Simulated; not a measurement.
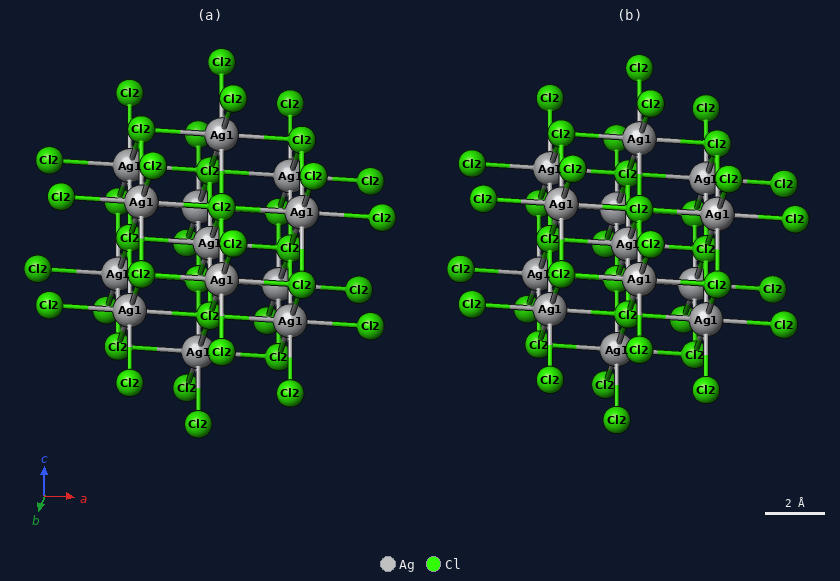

Left: a symmetric starting cell of AgCl. Right: the same structure after one change, at the same scale. A ball-and-stick model of the conventional cell (4 times the calculation's cell), seen from a free direction. Lengths and directions refer to the drawn axes.

Theory: DFT PBEsol, scalar-relativistic, plane waves, PAW. Settings: plane-wave cutoff 420 eV; k-point mesh 8 × 8 × 8; occupations gaussian; smearing width 0.02 eV; no spin polarisation.

### What was changed?

All lengths are scaled by −2.8 % (volume −8.3 %), the atoms keeping their fractional coordinates. No relaxation follows. The starting cell wasn't computed here and needn't be at equilibrium, so the pressure needn't be due to the change alone.

### What does the change do?

The pressure is 2.0 GPa (not all of it need come from the change, since the unchanged cell can be under pressure at this level too). All forces vanish by symmetry. Among the bonded contacts that change: Ag–Cl 2.773 → 2.694 Å. The space group stays Fm-3m (No. 225).

Timing: the PBEsol single point behind this (2 atoms in its input) took 2.7 s of wall time on one thread (processor not recorded). Command: `dft run input.yaml --threads 1 --pin off --max-ram 1331MiB --backend cpu --events-out ev --progress --plain --runs-dir out`. The program was a development build.
